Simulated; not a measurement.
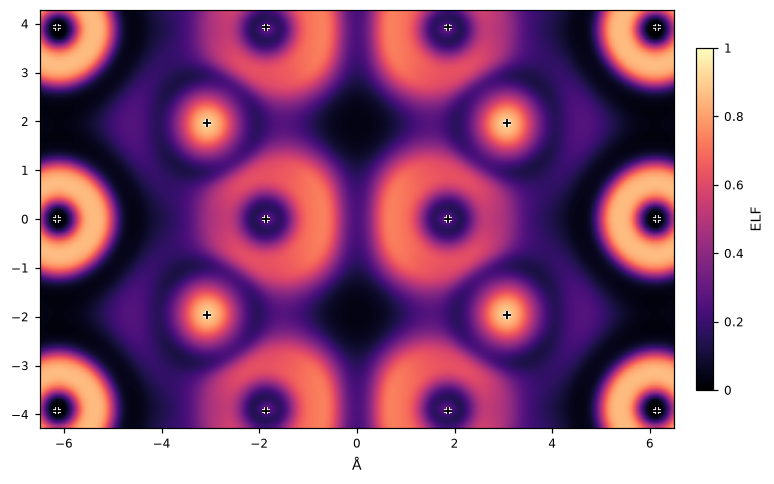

The ELF on a plane through atoms (crosses mark nuclei in the plane).

Level of theory: DFT PBEsol, scalar-relativistic, plane waves, PAW.

Candidates:
A. CdAu, a = 3.25 Å, b = 3.25 Å, c = 3.25 Å, α = 90.00°, β = 90.00°, γ = 90.00°. Space group Pm-3m; changed on purpose from its base cell (volume × 0.94); computed pressure about 9 GPa in this cell; computed without spin polarisation.
B. SrFe2As2, a = 5.52 Å, b = 5.58 Å, c = 12.30 Å, α = 90.00°, β = 90.00°, γ = 90.00°. Space group Fmmm; computed pressure about −5 GPa in this cell; computed without spin polarisation.
C. CaAu5, a = 7.87 Å, b = 7.87 Å, c = 7.87 Å, α = 90.00°, β = 90.00°, γ = 90.00°. Space group F-43m; changed on purpose from its base cell (equal strain along all axes, cell held, atoms relaxed: +2.0 %); computed pressure about −6 GPa in this cell; computed without spin polarisation.

Question: Which candidate gave the map?

Answer: Candidate B: SrFe2As2 on the (110) plane of the conventional cell, which holds Sr, Fe and As. Fe–As (2.31 Å): the ELF is about 0.45 at the midpoint.

Wall-clock times: PBEsol single point (2 atoms), 4.7 s; PBEsol relaxation (2 runs, 5 to 6 atoms), 45 s to 2.7 min each. They ran on one thread of Arm Neoverse V1 or Arm Neoverse V2. The times give a sense of scale, and aren't a controlled comparison. The hosts were shared with other jobs. The program was a development build.
